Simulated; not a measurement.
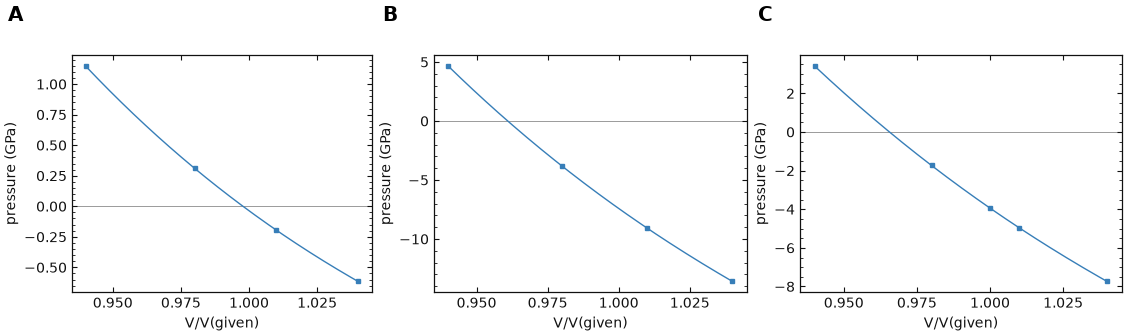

Each panel shows the pressure against V/V(given) for one of these solids: HfTc, Pm-3m (No. 221), 17.5 Å³/atom; RbCl, Fm-3m (No. 225), 35.1 Å³/atom; TiAl, P4/mmm (No. 123), 16.3 Å³/atom.

How it was computed, with an electronic-structure code: periodic Kohn-Sham DFT of a crystal at fixed atoms, scaled to the stated factor times the given cell; pressure positive in compression. Level: PBEsol.

Which panel belongs to which solid?

Answer. A is RbCl (pressure from −0.615 GPa to 1.148 GPa); B is HfTc (pressure from −13.6 GPa to 4.7 GPa); C is TiAl (pressure from −7.7 GPa to 3.4 GPa).

For HfTc, limits of the calculation: PAW files made with PBE; no spin-orbit coupling on heavy atoms.

For RbCl, limits of the calculation: PAW files made with PBE.

For TiAl, limits of the calculation: PAW files made with PBE; no gap: field gradients move with the k mesh; shape and atomic fractions are frozen while scaling, which makes layered, chain and framework solids too stiff.

Cost: 13 timed runs behind this (inputs of 2 atoms) took 2.4 to 21 s of wall time each (median 6.5 s), on one thread of Arm Neoverse N1 or Arm Neoverse V2. The hosts were shared with other jobs. The program was a development build.
